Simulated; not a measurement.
System: YSn₃, space group Pm-3m (No. 221).

Structure:
```
CELL_PARAMETERS angstrom
4.66600 0.00000 0.00000
0.00000 4.66600 0.00000
0.00000 0.00000 4.66600
ATOMIC_POSITIONS crystal
Y 0.00000 0.00000 0.00000
Sn 0.00000 0.50000 0.50000
Sn 0.50000 0.00000 0.50000
Sn 0.50000 0.50000 0.00000
```

Input of one of the runs behind the figure:
```
crystal:
  lattice:
    - [4.6969015628, 0.0, 0.0]
    - [0.0, 4.6969015628, 0.0]
    - [0.0, 0.0, 4.6969015628]
  atoms:
    - { symbol: "Y", position: [0.0, 0.0, 0.0] }
    - { symbol: Sn, position: [0.0, 0.5, 0.5] }
    - { symbol: Sn, position: [0.5, 0.0, 0.5] }
    - { symbol: Sn, position: [0.5, 0.5, 0.0] }
kpoints:
  mp_grid: { grid: [8, 8, 8] }
scf:
  occupations: { method: fermi_dirac, width: 0.05 }
hamiltonian:
  xc: pbesol
  pseudopotentials: { kind: paw }
output:
  forces: true
  stress: true
  eigenvalues: true
  efg: { contact_densities: true }
  write_density: true
  write_potential: true
  elf: true
  volumetric_format: npy
```

Run as:
```bash
dft run input.yaml --threads 1 --pin off --max-ram 4096MiB --backend cpu --events-out ev --progress --plain --runs-dir out
```

Calculation: periodic Kohn-Sham DFT of a crystal at fixed atoms, scaled to the stated factor times the given cell; pressure positive in compression. Level: PBEsol.

- method: frozen-core PAW
- relativity: scalar
- k mesh: 8×8×8
- occupations: Fermi–Dirac
- smearing width: 0.05 eV
- wave cutoff: 420 eV
- PAW set: soft_2

V(given) is 25.40 Å³/atom.

Describe the result: the pressure against V/V(given). The V/V(given) takes the values 0.96, 0.99, 1.02, 1.06.

The pressure falls from 1.880 GPa at V/V(given) 0.96 to −3.946 GPa at 1.06, and changes sign near 0.99.

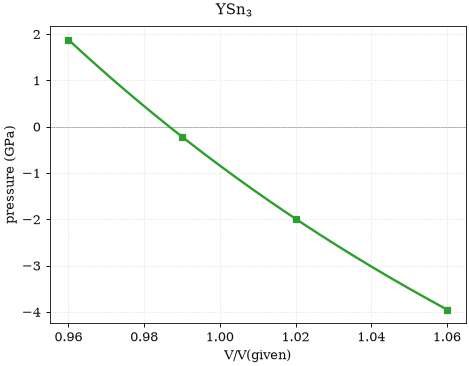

Limits of the calculation: PAW files made with PBE; field gradient without spin-orbit coupling on heavy atoms; no gap: field gradients move with the k mesh.

Cost: 4 timed runs behind this (inputs of 4 atoms) needed 8.3 to 11 s of wall time each, on one thread of Arm Neoverse V1. The hosts were shared, and the program was a development build.
